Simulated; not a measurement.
# Geometry relaxation of Tl4Bi3S8 (charge −3) (part 1 of 2)

- system: Tl4Bi3S8 (defect cell, 15 atoms in the cell, total charge −3)
- method: DFT PBE, scalar-relativistic, plane waves, PAW, no spin polarisation

The structure derives from an entry of the Crystallography Open Database. It belongs to a series of runs on one base structure; here: Bi vacancy after atom 7 has jumped, atoms relaxed.

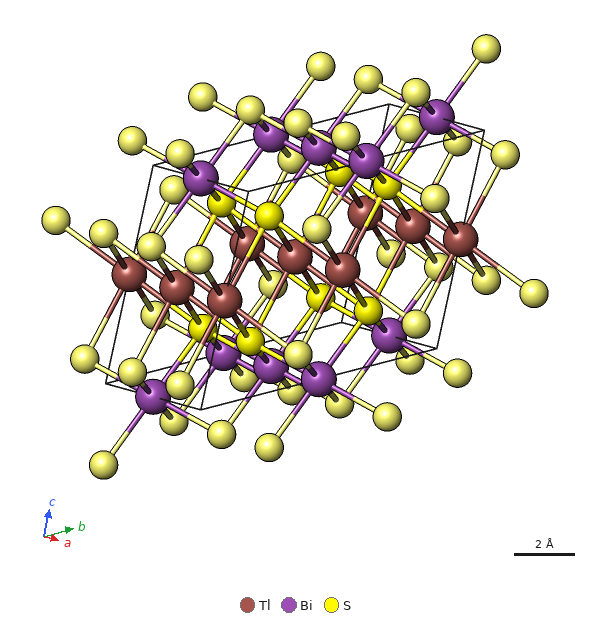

Figure 1. The structure as given in the input (ball-and-stick view of the cell of the calculation, seen slightly off an axis; neighbours outside the cell are drawn fainter).

The input
```yaml
crystal:
  lattice:
    - [4.1566659347, -7.1995565889, 0.0]
    - [-4.1566659347, -7.1995565889, 0.0]
    - [0.0, -4.7997043926, -7.4471326097]
  atoms:
    - { symbol: Tl, position: [0.0, 0.0, 0.5] }
    - { symbol: Tl, position: [0.5, 0.0, 0.5] }
    - { symbol: Tl, position: [0.0, 0.5, 0.5] }
    - { symbol: Tl, position: [0.5, 0.5, 0.5] }
    - { symbol: Bi, position: [0.0, 0.5, 0.0] }
    - { symbol: Bi, position: [0.5, 0.0, 0.0] }
    - { symbol: Bi, position: [-0.5, 0.5, 1.0] }
    - { symbol: S, position: [0.7631764242, 0.7631764242, 0.2104707273] }
    - { symbol: S, position: [0.2631764242, 0.7631764242, 0.2104707273] }
    - { symbol: S, position: [0.7631764242, 0.2631764242, 0.2104707273] }
    - { symbol: S, position: [0.2631764242, 0.2631764242, 0.2104707273] }
    - { symbol: S, position: [0.2368235758, 0.2368235758, 0.7895292727] }
    - { symbol: S, position: [0.7368235758, 0.2368235758, 0.7895292727] }
    - { symbol: S, position: [0.2368235758, 0.7368235758, 0.7895292727] }
    - { symbol: S, position: [0.7368235758, 0.7368235758, 0.7895292727] }
total_charge: -3
basis:
  ecutwfc: 420
kpoints:
  mp_grid: { grid: [6, 6, 4] }
hamiltonian:
  xc: pbe
scf:
  occupations: { method: gaussian, width: 0.05 }
output:
  forces: true
  stress: true
  eigenvalues: true
  write_density: true
  write_potential: true
  elf: true
  volumetric_format: npy
relax:
  adjacent_minimum: "off"
  f_tol: 0.02
  max_steps: 50
```

Machine: 4 threads of Arm Neoverse V1, 24 GiB of memory available, shared host.

Run as:
```bash
dft run input.yaml --threads 4 --pin off --max-ram 9216MiB --backend cpu --events-out ev --progress --plain --runs-dir out
```

The program's output
```
Warning: crystal.symmetry: narrowed to the stabiliser of the k-point mesh — unitary ops 12 → 4; excluded 8 operations that carry a point of the 6×6×4 mesh (shift [0, 0, 0]) off the mesh (the run samples exactly the mesh kpoints.mp_grid names, as under crystal.symmetry.detect: false, and its converged state has the mesh's symmetry, not the crystal's; ε∞, the Born charges and the force constants of a linear response (`dielectric:` by the response, `phonons.method: dfpt`) are averaged over those of the crystal's operations that the state keeps within a tolerance, where `mesh_tensors`, `unaveraged_element` or `gamma_mean_max_change_ev_ang2` stands beside them; a row that `dielectric.field_direction` solves alone is averaged likewise, with nothing beside; a Γ-centred mesh of equal divisions is mapped onto itself by every operation and keeps the whole group, as does a half-shifted one under kpoints.further_shifts: images)
Warning: output.stress: scf.convergence.dr2_threshold = 1e-7 eV (the SCF's general default) is looser than the 1.5e-9 eV advised for a printed stress (1e-10 eV for each atom of the cell: 15). What an SCF threshold leaves in a stress goes as its square root, and in the free energy as the threshold itself, and one threshold admits the most on a small cell: of the crystals measured, under no hybrid functional and no lock of the moments, on runs that ended without the residual-converged pass, on stresses that held no estimate of that error, the worst erred by over 100 MPa in a component at 1e-7 eV an atom and by under 5 at 1e-10. Every solve of this run answers to scf.convergence.dr2_threshold, and the tensor of one is reported: a single SCF on the reported geometry and on this run's grids (its basis.xc_grid and basis.ecutrho_ratio typed), with scf.convergence.dr2_threshold at 1.5e-9 eV or tighter, prints it and tightens no other solve. Else set scf.convergence.dr2_threshold to 1.5e-9 eV or tighter. The threshold is an SCF's pass mark: one that does not reach it within its budget of iterations ends unconverged, or closes short of it on a stop that the run arms, and scf.convergence.dr2_threshold's page says what that costs each kind of run
Engine: dft, aarch64-unknown-linux-gnu
Pseudopotentials: kind: paw
Pseudopotential: Tl, paw, valence charge 13, recommended cutoff 420 eV (normal), Tl.paw
Pseudopotential: Bi, paw, valence charge 15, recommended cutoff 420 eV (normal), Bi.paw
Pseudopotential: S, paw, valence charge 6, recommended cutoff 420 eV (normal), S.paw
Functional definition: PBE
  parameter kappa = 0.804
  parameter beta = 0.06672455060314922
  exchange = pbe_x(kappa = kappa, mu = beta*pi^2/3)
  correlation = pbe_c(beta = beta)
Crystal: 15 atoms, lattice volume = 445.728 Å³
Basis set: ecut = 420 eV, 8731 PW (Γ), exchange–correlation on 120×120×120 points (8 copies of the dense FFT grid, shifted against one another)
Bands: 89, of which v1, the nominal top of the filled ones, is band 74 counted from 1 (73 counted from 0)
Symmetry: 4 space group operations
k-points: 47 of 144
Non-local potential: Tl, projectors of the file, l = 0: 2, l = 1: 2, l = 2: 2, l = 3: 1
Non-local potential: Bi, projectors of the file, l = 0: 2, l = 1: 2, l = 2: 2, l = 3: 2
Non-local potential: S, projectors of the file, l = 0: 2, l = 1: 2, l = 2: 2
PAW form: soft (Blöchl's): semilocal exchange-correlation on the pseudo side does not see the compensation charge
PAW one-centre angular grid: Tl, 590 points (default); XC on 64 Gauss nodes
PAW one-centre angular grid: Bi, 590 points (default); XC on 64 Gauss nodes
PAW one-centre angular grid: S, 110 points (default); XC on 64 Gauss nodes
Initial density: superposition of atomic densities (neutral atoms scaled as one to the charged cell's electrons: chi_scale 0, normalization atom), corrected by the library's trained network
Initial wavefunctions: pseudopotential atomic-orbital guess
Functional: x = pbe(κ = 0.804, μ = 0.2195149727645171), c = pbe(β = 0.06672455060314922)
SCF iter   1: F=—  HF=-90171.161712 eV  |F-HF|=—  |Δ(HF+E_count)|=         —  Δρ=3.12e-2  dr2=8.14e0  ethr=1.77e-3  ⟨swp⟩=6.9  Hψ=15892  notcnv=0  defer=26
preconditioner: auto → Resta (q_TF=auto, 2.270 Å⁻¹)  ε∞=3.9  [insulator: Δε(μ)=0.500 eV  Ē_g=12.596 eV  σ=0.050 eV  W_gap=1.00  n_scr=88 (ndim 8)  ℏωp=21.4 eV  f_vac=0.026  D(μ)=0.00/eV (n_scr^D=0)  ε∞_Penn≈3.9]
SCF iter   2: F=—  HF=-90168.439203 eV  |F-HF|=—  |Δ(HF+E_count)|=    2.72e0  Δρ=9.88e-3  dr2=8.60e-1  ethr=1.77e-3  ⟨swp⟩=3.0  Hψ=9023  notcnv=0  defer=353
SCF iter   3: F=—  HF=-90168.078900 eV  |F-HF|=—  |Δ(HF+E_count)|=   3.60e-1  Δρ=2.93e-3  dr2=8.73e-2  ethr=5.81e-4  ⟨swp⟩=3.1  Hψ=11208  notcnv=0  defer=353
SCF iter   4: F=—  HF=-90168.047123 eV  |F-HF|=—  |Δ(HF+E_count)|=   3.18e-2  Δρ=8.32e-4  dr2=6.04e-3  ethr=5.90e-5  ⟨swp⟩=2.8  Hψ=7467  notcnv=0  defer=353
SCF iter   5: F=—  HF=-90168.047525 eV  |F-HF|=—  |Δ(HF+E_count)|=   4.01e-4  Δρ=2.57e-4  dr2=5.79e-4  ethr=4.08e-6  ⟨swp⟩=2.2  Hψ=7492  notcnv=0  defer=339
SCF iter   6: F=—  HF=-90168.048055 eV  |F-HF|=—  |Δ(HF+E_count)|=   5.30e-4  Δρ=1.12e-4  dr2=1.10e-4  ethr=3.92e-7  ⟨swp⟩=2.0  Hψ=5285  notcnv=0  defer=339
SCF iter   7: F=—  HF=-90168.048103 eV  |F-HF|=—  |Δ(HF+E_count)|=   4.82e-5  Δρ=3.58e-5  dr2=1.01e-5  ethr=7.40e-8  ⟨swp⟩=2.0  Hψ=6614  notcnv=0  defer=339
SCF iter   8: F=-90168.048118 eV  HF=-90168.048116 eV  |F-HF|=1.32e-6  |Δ(HF+E_count)|=   1.33e-5  Δρ=8.92e-6  dr2=7.25e-7  ethr=6.76e-9  ⟨swp⟩=18.8  Hψ=40796  notcnv=0
SCF 1 converged in 8 iterations: F = -90168.048118 eV  dr2 = 7.25e-7
  greatest PAW one-centre occupation: 0.990 electrons in one spin orbital (limit 2), on the Bi atom at site 4 (counted from 0), in its partial waves of l = 2
relax step   1: F+E_penalty+E_count = -90168.04811751 eV  Δ(F+E_penalty+E_count) = +0.000e0 eV  max|allowed force component| = 1.944e-1 eV/Å  Δτ_max = 0.0000 Å  (8 SCF iters, dr2 threshold 1.00e-5 eV, accepted)
Initial density: handed on by an earlier stage of this run
Initial wavefunctions: those handed on with the density
iter 1 solved again at ethr=3.29e-5 eV; its pass at ethr=3.10e-3 eV (dr2=4.87e-2 eV) is discarded
SCF iter   1: F=—  HF=-90168.083684 eV  |F-HF|=—  |Δ(HF+E_count)|=         —  Δρ=3.06e-3  dr2=4.72e-2  ethr=3.29e-5  ⟨swp⟩=2.0  Hψ=12357  notcnv=0  defer=345
preconditioner: auto → Kerker (q_TF=auto, 2.270 Å⁻¹)  [metal: Δε(μ)=0.041 eV  Ē_g=10.007 eV  σ=0.050 eV  W_gap=0.38  n_scr=88 (ndim 8)  ℏωp=19.1 eV  f_vac=0.024  D(μ)=0.48/eV (n_scr^D=0)]
SCF iter   2: F=—  HF=-90168.072608 eV  |F-HF|=—  |Δ(HF+E_count)|=   1.11e-2  Δρ=1.57e-3  dr2=1.37e-2  ethr=3.19e-5  ⟨swp⟩=2.0  Hψ=4346  notcnv=0  defer=345
preconditioner: auto → Resta (q_TF=auto, 2.270 Å⁻¹)  ε∞=4.6  [insulator: Δε(μ)=0.141 eV  Ē_g=10.006 eV  σ=0.050 eV  W_gap=0.50  n_scr=88 (ndim 8)  ℏωp=19.1 eV  f_vac=0.024  D(μ)=0.49/eV (n_scr^D=0)  ε∞_Penn≈4.6]
SCF iter   3: F=—  HF=-90168.068441 eV  |F-HF|=—  |Δ(HF+E_count)|=   4.17e-3  Δρ=2.07e-4  dr2=4.71e-4  ethr=9.24e-6  ⟨swp⟩=2.1  Hψ=6479  notcnv=0  defer=345
SCF iter   4: F=—  HF=-90168.068345 eV  |F-HF|=—  |Δ(HF+E_count)|=   9.64e-5  Δρ=5.59e-5  dr2=3.89e-5  ethr=3.18e-7  ⟨swp⟩=2.0  Hψ=5958  notcnv=0  defer=345
SCF iter   5: F=—  HF=-90168.068349 eV  |F-HF|=—  |Δ(HF+E_count)|=   4.91e-6  Δρ=2.70e-5  dr2=8.66e-6  ethr=2.63e-8  ⟨swp⟩=2.0  Hψ=6251  notcnv=0  defer=345
SCF iter   6: F=-90168.068353 eV  HF=-90168.068352 eV  |F-HF|=7.22e-7  |Δ(HF+E_count)|=   3.07e-6  Δρ=8.06e-6  dr2=6.17e-7  ethr=1.60e-9  ⟨swp⟩=17.9  Hψ=37557  notcnv=0
SCF 2 converged in 6 iterations: F = -90168.068353 eV  dr2 = 6.17e-7
relax step   2: F+E_penalty+E_count = -90168.06835320 eV  Δ(F+E_penalty+E_count) = -2.024e-2 eV  max|allowed force component| = 1.443e-1 eV/Å  Δτ_max = 0.1027 Å  (6 SCF iters, dr2 threshold 2.36e-6 eV, accepted)
SCF iter   1: F=—  HF=-90168.094474 eV  |F-HF|=—  |Δ(HF+E_count)|=         —  Δρ=1.37e-3  dr2=9.43e-3  ethr=5.98e-5  ⟨swp⟩=3.2  Hψ=8910  notcnv=0  defer=345
preconditioner: auto → Kerker (q_TF=auto, 2.270 Å⁻¹)  [metal: Δε(μ)=0.042 eV  Ē_g=9.983 eV  σ=0.050 eV  W_gap=0.38  n_scr=88 (ndim 8)  ℏωp=19.1 eV  f_vac=0.020  D(μ)=0.48/eV (n_scr^D=0)]
SCF iter   2: F=—  HF=-90168.092239 eV  |F-HF|=—  |Δ(HF+E_count)|=   2.23e-3  Δρ=6.84e-4  dr2=2.50e-3  ethr=6.37e-6  ⟨swp⟩=2.0  Hψ=5340  notcnv=0  defer=345
SCF iter   3: F=—  HF=-90168.091450 eV  |F-HF|=—  |Δ(HF+E_count)|=   7.89e-4  Δρ=1.00e-4  dr2=1.31e-4  ethr=1.69e-6  ⟨swp⟩=2.0  Hψ=6425  notcnv=0  defer=345
SCF iter   4: F=—  HF=-90168.091453 eV  |F-HF|=—  |Δ(HF+E_count)|=   2.29e-6  Δρ=3.63e-5  dr2=2.49e-5  ethr=8.85e-8  ⟨swp⟩=2.0  Hψ=5014  notcnv=0  defer=345
SCF iter   5: F=—  HF=-90168.091449 eV  |F-HF|=—  |Δ(HF+E_count)|=   3.26e-6  Δρ=1.68e-5  dr2=6.38e-6  ethr=1.68e-8  ⟨swp⟩=2.0  Hψ=5014  notcnv=0  defer=345
SCF iter   6: F=-90168.091450 eV  HF=-90168.091450 eV  |F-HF|=1.14e-7  |Δ(HF+E_count)|=   5.12e-7  Δρ=7.23e-6  dr2=1.03e-6  ethr=8.79e-10  ⟨swp⟩=15.0  Hψ=35592  notcnv=0
SCF 3 converged in 6 iterations: F = -90168.091450 eV  dr2 = 1.03e-6
  greatest PAW one-centre occupation: 0.990 electrons in one spin orbital (limit 2), on the Bi atom at site 5 (counted from 0), in its partial waves of l = 2
relax step   3: F+E_penalty+E_count = -90168.09145004 eV  Δ(F+E_penalty+E_count) = -2.310e-2 eV  max|allowed force component| = 1.638e-2 eV/Å  Δτ_max = 0.0457 Å  (6 SCF iters, dr2 threshold 1.30e-6 eV, accepted)
iter 1 solved again at ethr=6.93e-10 eV; its pass at ethr=3.10e-3 eV (dr2=1.03e-6 eV) is discarded
SCF iter   1: F=—  HF=-90168.091480 eV  |F-HF|=—  |Δ(HF+E_count)|=         —  Δρ=7.22e-6  dr2=1.02e-6  ethr=6.93e-10  ⟨swp⟩=1.0  Hψ=10058  notcnv=0
preconditioner: auto → Kerker (q_TF=auto, 2.270 Å⁻¹)  [metal: Δε(μ)=0.043 eV  Ē_g=9.984 eV  σ=0.050 eV  W_gap=0.39  n_scr=88 (ndim 8)  ℏωp=19.1 eV  f_vac=0.020  D(μ)=0.48/eV (n_scr^D=0)]
SCF iter   2: F=—  HF=-90168.091450 eV  |F-HF|=—  |Δ(HF+E_count)|=   3.04e-5  Δρ=5.60e-6  dr2=7.31e-7  ethr=6.92e-10  ⟨swp⟩=1.1  Hψ=3843  notcnv=0
SCF iter   3: F=-90168.091450 eV  HF=-90168.091450 eV  |F-HF|=2.95e-9  |Δ(HF+E_count)|=   3.26e-7  Δρ=1.93e-6  dr2=7.92e-8  ethr=6.76e-11  ⟨swp⟩=8.3  Hψ=30427  notcnv=0
SCF 4 converged in 3 iterations: F = -90168.091450 eV  dr2 = 7.92e-8
relax step   4: F+E_penalty+E_count = -90168.09145040 eV  Δ(F+E_penalty+E_count) = -3.571e-7 eV  max|allowed force component| = 1.632e-2 eV/Å  Δτ_max = 0.0000 Å  (3 SCF iters, accepted)
```

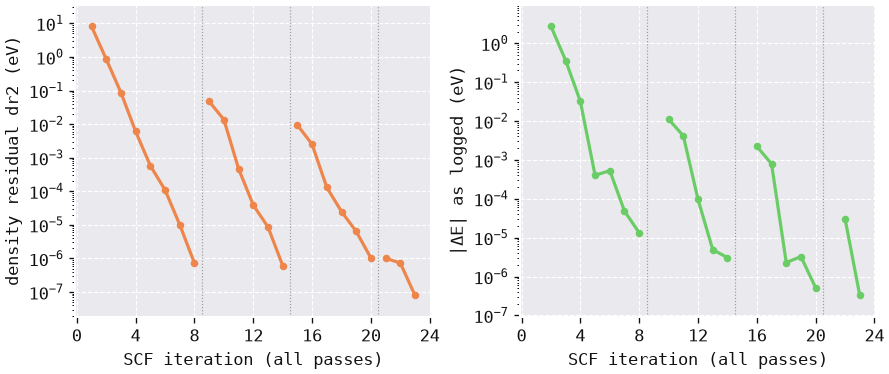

Figure 2. Convergence of the self-consistent field: density residual dr2 and size of the energy change against the SCF iteration. The dotted lines part the SCF passes of the relaxation: geometry steps, rejected trials and re-solves on a re-selected basis. The passes take 8, 6, 6 and 3 iterations.

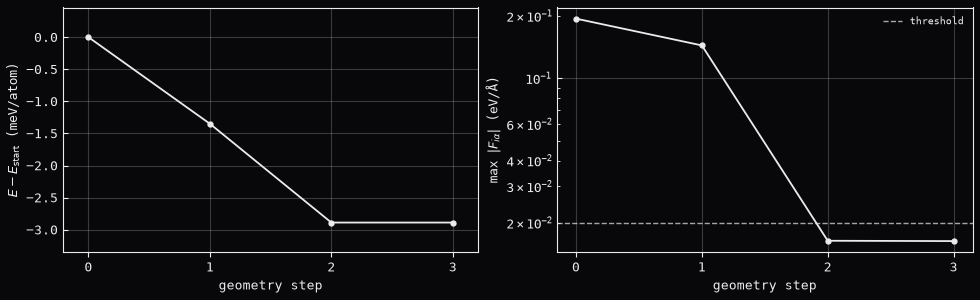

Figure 3. Progress of the relaxation, step by step (the first geometry is step 0 here and step 1 in the log).

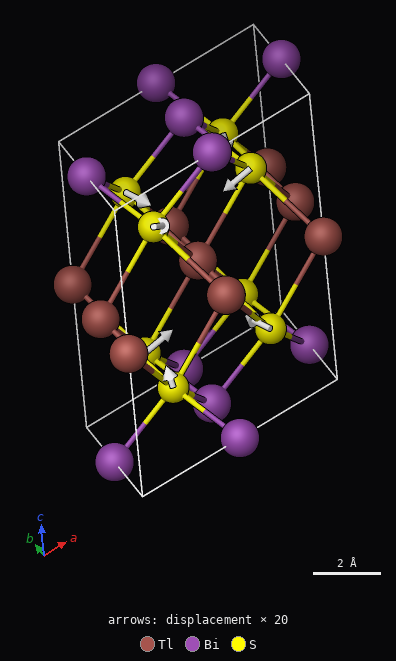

Figure 4. The starting structure with the displacements as white arrows, magnified 20 times (ball-and-stick view of the cell of the calculation, seen slightly off an axis). The energy falls by 2.9 meV per atom in 3 geometry steps. Largest force component: 0.19 eV/Å at the start, 0.016 eV/Å at the end. The largest moves, 0.057 Å, are those of S8, S9, S10, S12, S13 and S14. Bi and Tl stay in place. The cell stays as it was. Among the contacts that change: Tl4–S10 3.226 → 3.173 Å, Tl1–S11 3.226 → 3.201 Å, Bi5–S11 2.866 → 2.887 Å, Bi5–S10 2.866 → 2.856 Å. Among the angles that change: S8–Bi5–S14 87.0° → 89.3°, S8–Bi5–S10 93.0° → 90.7°. (Atoms are counted from 1 in the order of the input.)

```
SCF converged after 3 iterations
Free energy (F): -90168.091450 eV
Harris-Foulkes:  -90168.091450 eV  (|F-HF|=2.95e-9)
Internal energy: -90168.090856 eV  (E = F + TS)
E sigma→0 (E₀):  -90168.091153 eV
Entropy (-TS):   -0.000595 eV (-0.040 meV/atom)
Fermi energy:    6.532977 eV
--- Per-component energies (eV) ---
  E_band       = -615.137653
  E_kinetic    = 3104.488337
  E_local      = -10756.199125  (includes V_loc(G=0)·N_el)
  E_nonlocal   = 3192.647784
  E_hartree    = 3775.774978
  E_xc         = -2179.400067
  E_vxc        = -1731.411089  (∫ρ·V_xc dr)
  E_paw        = -77440.301090  (= ΣΔE_a)
  E_vpaw       = -1976.202147  (= ΣTr[D̂ρ^β])
  E_aug_tail   = -0.001162  (compensation charges beyond the density's cutoff)
  E_ewald      = -9865.100509
  E_smearing   = -0.000595  (= −TS)
  E_closure    = -0.000000  (closes the sum)
  E_deformation_potential = -35.013801  (in the stress; not in F)
  Σ components = -90168.091450   (vs F -90168.091450, Δ=0.00e0)
--- Forces (eV/Å), atoms counted from 1 ---
  atom   1  Tl     0.00000000     0.00000000     0.00000000
  atom   2  Tl     0.00000000     0.00000000    -0.00000000
  atom   3  Tl     0.00000000     0.00000000    -0.00000000
  atom   4  Tl     0.00000000     0.00000000     0.00000000
  atom   5  Bi     0.00000000     0.00000000     0.00000000
  atom   6  Bi    -0.00000000     0.00000000     0.00000000
  atom   7  Bi     0.00000000     0.00000000     0.00000000
  atom   8  S      0.00000000     0.00498650     0.00769836
  atom   9  S      0.00433573    -0.00249574     0.00763071
  atom  10  S     -0.00433573    -0.00249574     0.00763071
  atom  11  S      0.00000000    -0.00000360    -0.01631529
  atom  12  S      0.00000000    -0.00498650    -0.00769836
  atom  13  S     -0.00433573     0.00249574    -0.00763071
  atom  14  S      0.00433573     0.00249574    -0.00763071
  atom  15  S      0.00000000     0.00000360     0.01631529
  max |Σ_I F_I| component: 3.47e-18 eV/Å
--- Stress (GPa, compression-positive) ---
       -1.436559       0.000000       0.000000
        0.000000      -1.436176      -0.000374
        0.000000      -0.000374      -2.616933
  P = ⅓ Tr σ = -1.8299 GPa (-18.299 kbar)
--- Band table (eV; the first three rows and the last of 47) ---
```

Cost: the PBE relaxation behind this (15 atoms in its input) took 2.1 min (wall time) on 4 threads of Arm Neoverse V1. The machine was shared, so the time is rough. The program was a development build.
